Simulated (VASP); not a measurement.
Geometry relaxation of MoP (part 1 of 2)

System: MoP (2 atoms in the cell).
Method: Kohn-Sham DFT of a periodic cell, PBEsol, VASP PAW PBE potentials, recommended, no spin polarisation (VASP 6.6.1).

The structure derives from an entry of the Crystallography Open Database.

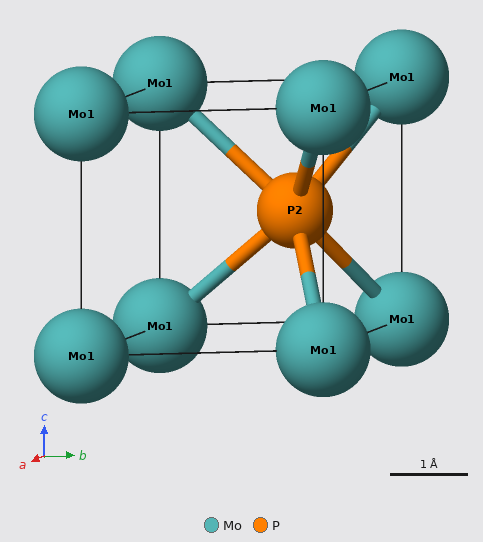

The structure as given in the input (ball-and-stick view of the cell of the calculation, seen slightly off an axis; atoms are numbered from 1 in the order of the input).

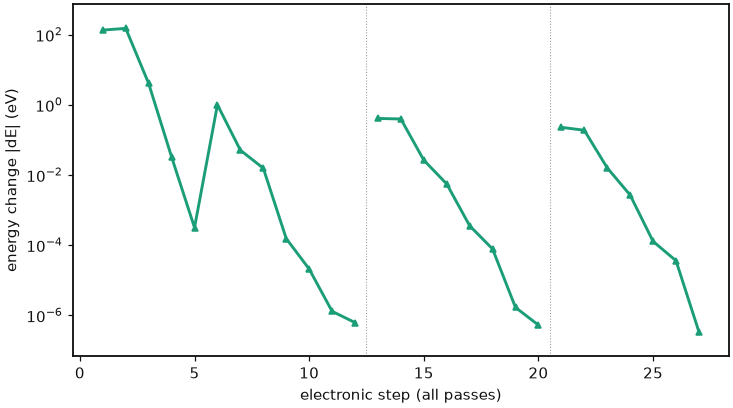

Convergence of the self-consistent field: energy change |dE| against the electronic step. Each stretch between dotted lines is the SCF of one geometry step of a relaxation. The 3 ionic steps take 7 to 12 electronic steps each. The density is held fixed in the first few steps, and dE rises again when its update begins.

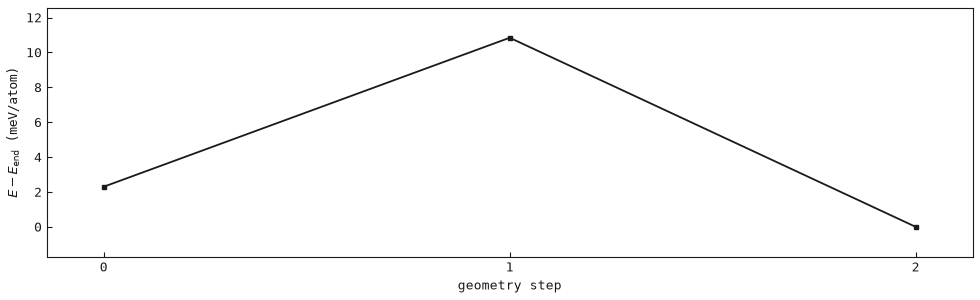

Progress of the relaxation, step by step (steps are counted from 0).

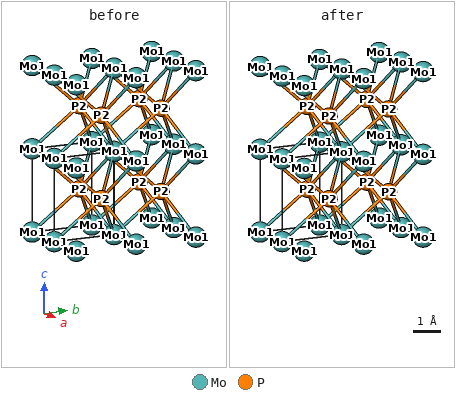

Before (left) and after (right) the relaxation, at one scale (ball-and-stick view of the cell of the calculation, repeated 2 × 2 × 2, seen slightly off an axis). After 2 geometry steps the energy has fallen by 2.3 meV per atom. All forces vanish by symmetry, so only the cell relaxes. The atoms keep their places relative to the cell (all moves are under 0.005 Å). The volume changes by −1.4 %, with a = b 3.223 → 3.209 Å (−0.4 %), c 3.191 → 3.172 Å (−0.6 %). Among the contacts that change: Mo1–P2 2.451 → 2.439 Å. The space group stays P-6m2 (No. 187). (Atoms are counted from 1 in the order of the input.)

These pictures come from the run below.

INCAR
```
SYSTEM = MoP
ALGO = Normal
EDIFF = 1E-6
EDIFFG = -0.01
ENCUT = 600
GGA = PS
IBRION = 2
ISIF = 3
ISMEAR = 1
LASPH = .TRUE.
LCHARG = .FALSE.
LREAL = .FALSE.
LWAVE = .FALSE.
NELM = 80
NSW = 90
PREC = Accurate
SIGMA = 0.1
```

KPOINTS
```
k-points
0
G
  15 15 11
  0 0 0
```

POSCAR
```
MoP
1.0
    3.2230000000      0.0000000000      0.0000000000
   -1.6115000000      2.7911998764      0.0000000000
    0.0000000000      0.0000000000      3.1910000000
Mo P
1 1
Direct
    0.0000000000      0.0000000000      0.0000000000
    0.3333333333      0.6666666667      0.5000000000
```

Launch command:
```bash
cat potpaw_PBE.64/Mo_sv/POTCAR potpaw_PBE.64/P/POTCAR > POTCAR
mpirun -np 1 vasp_std > vasp.out
```

OSZICAR
```
N       E                     dE             d eps       ncg     rms          rms(c)
DAV:   1     0.135193336552E+03    0.13519E+03   -0.10930E+04  4212   0.155E+03
DAV:   2    -0.160168936852E+02   -0.15121E+03   -0.14791E+03  4852   0.384E+02
DAV:   3    -0.200830782306E+02   -0.40662E+01   -0.39558E+01  5408   0.563E+01
DAV:   4    -0.201158498021E+02   -0.32772E-01   -0.32754E-01  4577   0.522E+00
DAV:   5    -0.201161683663E+02   -0.31856E-03   -0.31855E-03  5317   0.494E-01    0.227E+01
DAV:   6    -0.191122847509E+02    0.10039E+01   -0.51118E+00  4807   0.202E+01    0.525E+00
DAV:   7    -0.190612854975E+02    0.50999E-01   -0.26876E-01  4332   0.463E+00    0.405E+00
DAV:   8    -0.190456374230E+02    0.15648E-01   -0.40016E-02  4877   0.177E+00    0.310E-01
DAV:   9    -0.190454824534E+02    0.15497E-03   -0.78800E-04  4722   0.328E-01    0.182E-01
DAV:  10    -0.190454614931E+02    0.20960E-04   -0.22249E-04  4942   0.168E-01    0.354E-02
DAV:  11    -0.190454601856E+02    0.13075E-05   -0.23264E-05  4707   0.516E-02    0.141E-02
DAV:  12    -0.190454595634E+02    0.62227E-06   -0.20757E-06  3156   0.127E-02
   1 F= -.19045460E+02 E0= -.19045278E+02  d E =-.190455E+02
       N       E                     dE             d eps       ncg     rms          rms(c)
DAV:   1    -0.194556947860E+02   -0.41023E+00   -0.10697E+01  4482   0.414E+01    0.896E+00
DAV:   2    -0.190600573849E+02    0.39564E+00   -0.16311E+00  4447   0.139E+01    0.131E+00
DAV:   3    -0.190335078922E+02    0.26549E-01   -0.50116E-02  4412   0.197E+00    0.693E-01
DAV:   4    -0.190279373296E+02    0.55706E-02   -0.26313E-02  4812   0.159E+00    0.559E-01
DAV:   5    -0.190282957391E+02   -0.35841E-03   -0.36021E-04  4797   0.192E-01    0.255E-01
DAV:   6    -0.190283737501E+02   -0.78011E-04   -0.25380E-04  4787   0.134E-01    0.228E-02
DAV:   7    -0.190283754339E+02   -0.16838E-05   -0.56755E-06  4867   0.200E-02    0.827E-03
DAV:   8    -0.190283749050E+02    0.52884E-06   -0.22906E-07  2391   0.397E-03
   2 F= -.19028375E+02 E0= -.19028224E+02  d E =0.170847E-01
       N       E                     dE             d eps       ncg     rms          rms(c)
DAV:   1    -0.192574240605E+02   -0.22905E+00   -0.50879E+00  4522   0.289E+01    0.541E+00
DAV:   2    -0.190685920640E+02    0.18883E+00   -0.96900E-01  4442   0.101E+01    0.853E-01
DAV:   3    -0.190525790360E+02    0.16013E-01   -0.36264E-02  4342   0.148E+00    0.397E-01
DAV:   4    -0.190498955027E+02    0.26835E-02   -0.14186E-02  4637   0.113E+00    0.261E-01
DAV:   5    -0.190500240440E+02   -0.12854E-03   -0.30642E-04  5094   0.169E-01    0.163E-01
DAV:   6    -0.190500602287E+02   -0.36185E-04   -0.14158E-04  4552   0.951E-02    0.929E-03
DAV:   7    -0.190500598879E+02    0.34078E-06   -0.33453E-06  4952   0.168E-02
   3 F= -.19050060E+02 E0= -.19049891E+02  d E =-.460032E-02
```

Parts of OUTCAR
```
SYSTEM = MoP
   EDIFF = 1E-6
   EDIFFG = -0.01
   ENCUT = 600
   GGA = PS
   IBRION = 2
   ISIF = 3
   ISMEAR = 1
   LASPH = .TRUE.
   LREAL = .FALSE.
   NELM = 80
   NSW = 90
   PREC = Accurate

 ion  position               nearest neighbor table
   1  0.000  0.000  0.000-   2 2.45   2 2.45   2 2.45   2 2.45   2 2.45   2 2.45
   2  0.333  0.667  0.500-   1 2.45   1 2.45   1 2.45   1 2.45   1 2.45   1 2.45

  LATTYP: Found a hexagonal cell.
 ALAT       =     3.2230000000
 C/A-ratio  =     0.9900713621

  Lattice vectors:

 A1 = (   3.2230000000,   0.0000000000,   0.0000000000)
 A2 = (  -1.6115000000,   2.7911998764,   0.0000000000)
 A3 = (   0.0000000000,   0.0000000000,   3.1910000000)

Analysis of symmetry for initial positions (statically):
=====================================================================
 Subroutine PRICEL returns:
 Original cell was already a primitive cell.

 Routine SETGRP: Setting up the symmetry group for a
 hexagonal supercell.

 Subroutine GETGRP returns: Found 12 space group operations
 (whereof 12 operations were pure point group operations)
 out of a pool of 24 trial point group operations.

The static configuration has the point symmetry D_3h.

Analysis of symmetry for dynamics (positions and initial velocities):
=====================================================================
 Subroutine PRICEL returns:
 Original cell was already a primitive cell.

 Routine SETGRP: Setting up the symmetry group for a
 hexagonal supercell.

 Subroutine GETGRP returns: Found 12 space group operations
 (whereof 12 operations were pure point group operations)
 out of a pool of 24 trial point group operations.

The dynamic configuration has the point symmetry D_3h.

 Subroutine INISYM returns: Found 12 space group operations
 (whereof 12 operations are pure point group operations),
 and found     1 'primitive' translations

----------------------------------------------------------------------------------------

                                     Primitive cell

  volume of cell :      28.7064

  direct lattice vectors                    reciprocal lattice vectors
     3.223000000  0.000000000  0.000000000     0.310269935  0.179134430  0.000000000
    -1.611500000  2.791199876  0.000000000     0.000000000  0.358268861  0.000000000
     0.000000000  0.000000000  3.191000000     0.000000000  0.000000000  0.313381385

  length of vectors
     3.223000000  3.223000000  3.191000000     0.358268861  0.358268861  0.313381385

  position of ions in fractional coordinates (direct lattice)
     0.000000000  0.000000000  0.000000000
     0.333333333  0.666666667  0.500000000

  ion indices of the primitive-cell ions
   primitive index   ion index
                 1           1
                 2           2

----------------------------------------------------------------------------------------

 KPOINTS: k-points

Automatic generation of k-mesh.
 Grid dimensions read from file:
 generate k-points for:   15   15   11

 Generating k-lattice:

  Cartesian coordinates                     Fractional coordinates (reciprocal lattice)
     0.020684662  0.011942295  0.000000000     0.066666667  0.000000000  0.000000000
     0.000000000  0.023884591  0.000000000     0.000000000  0.066666667  0.000000000
     0.000000000  0.000000000  0.028489217     0.000000000  0.000000000  0.090909091

  Length of vectors
     0.023884591  0.023884591  0.028489217

  Shift w.r.t. Gamma in fractional coordinates (k-lattice)
     0.000000000  0.000000000  0.000000000

 Subroutine IBZKPT returns following result:
 ===========================================

 Found    162 irreducible k-points:

 Following reciprocal coordinates:
            Coordinates               Weight
  0.000000  0.000000  0.000000      1.000000
  0.066667  0.000000  0.000000      6.000000
  0.133333  0.000000  0.000000      6.000000
  0.200000  0.000000  0.000000      6.000000
  0.266667  0.000000  0.000000      6.000000
  0.333333  0.000000  0.000000      6.000000
  0.400000  0.000000  0.000000      6.000000
  0.466667  0.000000  0.000000      6.000000
  0.066667  0.066667  0.000000      6.000000
  0.133333  0.066667  0.000000     12.000000
  0.200000  0.066667  0.000000     12.000000
  0.266667  0.066667  0.000000     12.000000
  0.333333  0.066667  0.000000     12.000000
  0.400000  0.066667  0.000000     12.000000
  0.466667  0.066667  0.000000      6.000000
  0.133333  0.133333  0.000000      6.000000
  0.200000  0.133333  0.000000     12.000000
  0.266667  0.133333  0.000000     12.000000
  0.333333  0.133333  0.000000     12.000000
  0.400000  0.133333  0.000000     12.000000
  0.200000  0.200000  0.000000      6.000000
  0.266667  0.200000  0.000000     12.000000
  0.333333  0.200000  0.000000     12.000000
  0.400000  0.200000  0.000000      6.000000
 [... further k-points ...]
   k-points           NKPTS =    162   k-points in BZ     NKDIM =    162   number of bands    NBANDS=     13
   number of dos      NEDOS =    301   number of ions     NIONS =      2
   total plane-waves  NPLWV =  21952
   dimension x,y,z NGX =    28 NGY =   28 NGZ =   28
   dimension x,y,z NGXF=    56 NGYF=   56 NGZF=   56
   ions per type =               1   1
   NGX,Y,Z   is equivalent  to a cutoff of  14.44, 14.44, 14.59 a.u.
   NGXF,Y,Z  is equivalent  to a cutoff of  28.89, 28.89, 29.18 a.u.
 SYSTEM =  MoP
   PREC   = accura    normal or accurate (medium, high low for compatibility)
   ISTART =      0    job   : 0-new  1-cont  2-samecut
   ICHARG =      2    charge: 1-file 2-atom 10-const
   ISPIN  =      1    spin polarized calculation?
   LNONCOLLINEAR =      F non collinear calculations
   LSORBIT =      F    spin-orbit coupling
   LASPH  =      T    aspherical Exc in radial PAW
   ENCUT  =  600.0 eV  44.10 Ry    6.64 a.u.   6.44  6.44  6.37*2*pi/ulx,y,z
   NELM   =     80;   NELMIN=  2; NELMDL= -5     # of ELM steps
   EDIFF  = 0.1E-05   stopping-criterion for ELM
   LREAL  =      F    real-space projection
   EDIFFG = -.1E-01   stopping-criterion for IOM
   NSW    =     90    number of steps for IOM
   IBRION =      2    ionic relax: 0-MD 1-quasi-New 2-CG
   NFREE  =      1    steps in history (QN), initial steepest desc. (CG)
   ISIF   =      3    stress and relaxation
   ISYM   =      2    0-nonsym 1-usesym 2-fastsym
   POTIM  = 0.5000    time-step for ionic-motion
   TEBEG  =    0.0;   TEEND  =   0.0 temperature during run
   PSTRESS=    0.0 pullay stress
   NELECT =      19.0000    total number of electrons
   NUPDOWN=      -1.0000    fix difference up-down
   EMIN   =  10.00;   EMAX   =-10.00  energy-range for DOS
   EFERMI =   0.00;   METHOD = LEGACY
   ISMEAR =     1;   SIGMA  =   0.10  broadening in eV -4-tet -1-fermi 0-gaus
   EFERMI_NEDOS =   21; number of points for ismear=-14 and -15
   IALGO  =     38    algorithm
   IMIX   =      4    mixing-type and parameters
     AMIX     =   0.40;   BMIX     =  1.00
     AMIX_MAG =   1.60;   BMIX_MAG =  1.00
  volume/ion in A,a.u.               =      14.35        96.86
  Fermi-wavevector in a.u.,A,eV,Ry     =   1.426702  2.696076 27.694378  2.035479
  Thomas-Fermi vector in A             =   2.546951
   LORBIT       =      0    0 simple, 1 ext, 2 COOP (PROOUT), +10 PAW based schemes
   GGA     = PS    functional components
   LHFCALC =     F    Hartree Fock is set to
   AEXX    =    0.0000 exact exchange contribution
   IVDW    =     0    specifies the selected vdW correction
   LEPSILON=     F    determine dielectric tensor
   LRPA    =     F    only Hartree local field effects (RPA)
 conjugate gradient relaxation of ions
 non-spin polarized calculation
 Methfessel and Paxton  Order N= 1 SIGMA  =   0.10
  energy-cutoff  :      600.00
```

Cost: the PBEsol cell relaxation behind this (2 atoms in its input) took 55 s of wall time on one MPI rank of Intel Xeon 6975P-C (Granite Rapids). The host was shared with other jobs.
